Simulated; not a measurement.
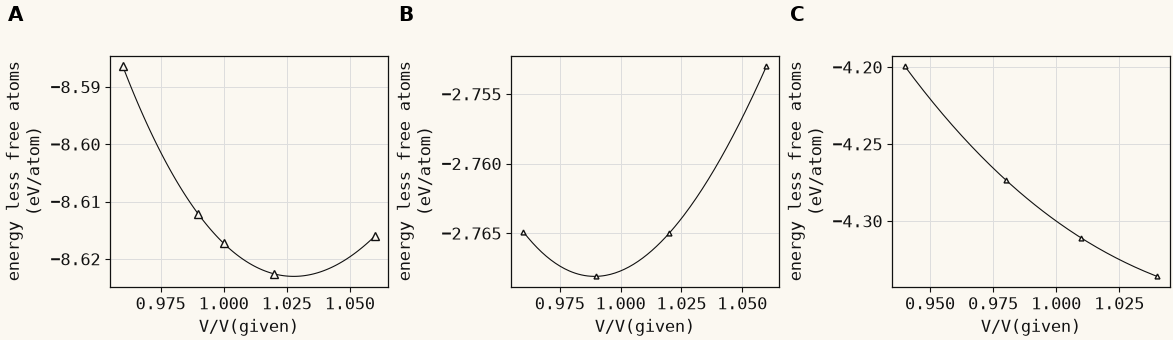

Each panel shows the energy less free atoms against V/V(given) for one of these solids: CuI, P6_3mc (No. 186), 28.5 Å³/atom; SnS₂, P-3m1 (No. 164), 20.5 Å³/atom; TiO₂, I4_1/amd (No. 141), 11.4 Å³/atom.

How it was computed, with an electronic-structure code: periodic Kohn-Sham DFT of a crystal at fixed atoms, scaled to the stated factor times the given cell; pressure positive in compression, energy less spherical unpolarised free atoms. Level: PBE.

Match the panels to the solids.

Answer. A is TiO₂ (energy less free atoms from −8.6226 eV/atom to −8.5864 eV/atom, V0 11.67 Å³/atom, B0 207 GPa); B is CuI (energy less free atoms from −2.7681 eV/atom to −2.7530 eV/atom); C is SnS₂ (energy less free atoms from −4.3360 eV/atom to −4.1994 eV/atom).

For CuI, limits of the calculation: no spin-orbit coupling on heavy atoms; the atomic fractions, and in a volume scan the shape, are frozen while scaling, which makes layered, chain and framework solids too stiff.

For SnS₂, limits of the calculation: the volumes run don't bracket the minimum of the energy, so any equilibrium value is extrapolated; the atomic fractions, and in a volume scan the shape, are frozen while scaling, which makes layered, chain and framework solids too stiff.

For TiO₂, limits of the calculation: the atomic fractions, and in a volume scan the shape, are frozen while scaling, which makes layered, chain and framework solids too stiff.

Run times: 13 timed runs behind this (inputs of 3 to 6 atoms) needed 15 s to 3.2 min of wall time each (median 2.1 min), on 1 to 2 threads of various Arm Neoverse and Intel Xeon processors. Launch command of the longest: `dft run input.yaml --threads 2 --pin off --max-ram 6144MiB --backend cpu --events-out ev --progress --plain --runs-dir out`. The hosts were shared with other jobs. The program was a development build.
